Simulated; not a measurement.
```
Sn O
1.0
     4.72127   -4.72425    0.00000
     4.72127    4.72425    0.00000
     0.00000    0.00000    3.19002
Sn O
4 8
Direct
  0.50000 0.00000 0.50000
  0.00000 0.50000 0.50000
  0.00000 0.00000 0.00000
  0.50000 0.50000 0.00000
  0.99950 0.30607 0.00000
  0.49950 0.80607 0.00000
  0.30607 0.49950 0.52351
  0.80607 0.99950 0.52351
  0.19393 0.00050 0.47649
  0.69393 0.50050 0.47649
  0.50050 0.19393 0.00000
  0.00050 0.69393 0.00000
```

Space group C2/m (the run itself found P-1); a cell that goes back to a database of computed crystals (as listed there, or changed since), not necessarily the ambient phase; not relaxed (largest force 1.0 eV/Å).

Computed with an electronic-structure code, DFT LDA, scalar-relativistic, plane waves, PAW.

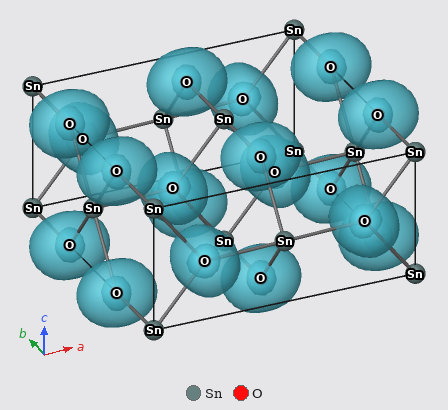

SnO2. Isosurface of the ELF at 0.7 (cyan), seen at an oblique angle. Core shells and regions of very low density are left out. Sticks mark near contacts.

Core electrons are frozen (PAW), and the valence fields are smoothed inside the atomic spheres.

### What do the ELF domains correspond to?

At this value the surface marks out eight regions wrapped around O (the valence shell of each), counted in one cell of 12 atoms. Regions shared between cells count once. Along the contacts the grid gives the following. Sn–O (2.00 Å): the ELF peaks at about 0.80 in the valence shell of O, 0.6 Å from its nucleus, and is about 0.25 at the midpoint: no localised pair shows between them. Sn–O (2.04 Å): the ELF peaks at about 0.80 in the valence shell of O, 0.6 Å from its nucleus, and is about 0.25 at the midpoint; no shared electron pair shows on this line.

### Does the calculation make it a metal, or give it a gap?

It is gapped, with a Kohn–Sham gap of 1.2 eV on the k-point mesh (the band edges may lie off the mesh, which would make the gap smaller).

Cost: the LDA single point behind this (6 atoms in its input) took 7.8 s of wall time on 2 threads of virtual AMD Turin (Zen 5), with a peak memory of 0.55 GiB. Launch command: `dft run input.yaml --threads 2 --pin off --max-ram 5120MiB --backend cpu --events-out ev --progress --plain --runs-dir out`. The host was shared with other jobs. The program was a development build.
